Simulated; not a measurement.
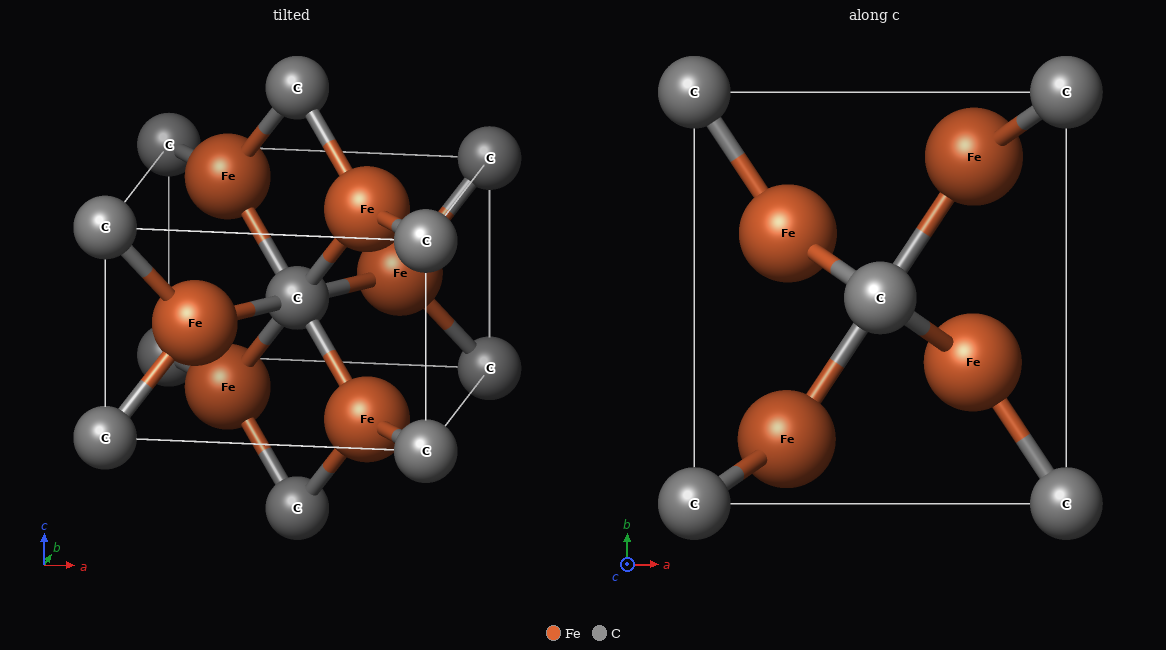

Ball-and-stick drawing of the structure, looking slightly off an axis and along the c axis. The conventional unit cell is drawn as a box. A few atoms beyond the faces are included.

The cell is given by a = 4.27 Å, b = 4.72 Å, c = 2.83 Å, α = 90.00°, β = 90.00°, γ = 90.00°.

The composition is Fe₂C.

> Determine the space group.

Pnnm (No. 58), with Fe on 4g and C on 2a.

> Describe the environment of the Fe atoms.

Three C at about 1.9 Å. Some metal-metal contacts may not be counted.

> In how many dimensions do the bonds extend?

The bonds build a three-dimensional framework.

Starting structure: an entry, possibly a prediction, of the Crystallography Open Database. The atoms were relaxed in a fixed cell with DFT PBE, scalar-relativistic, plane waves, PAW.

The PBE relaxation behind this (6 atoms in its input) took 94 s on 2 threads of Arm Neoverse V2, with a peak memory of 0.93 GiB. The host was shared, so the time is rough. The program was a development build.
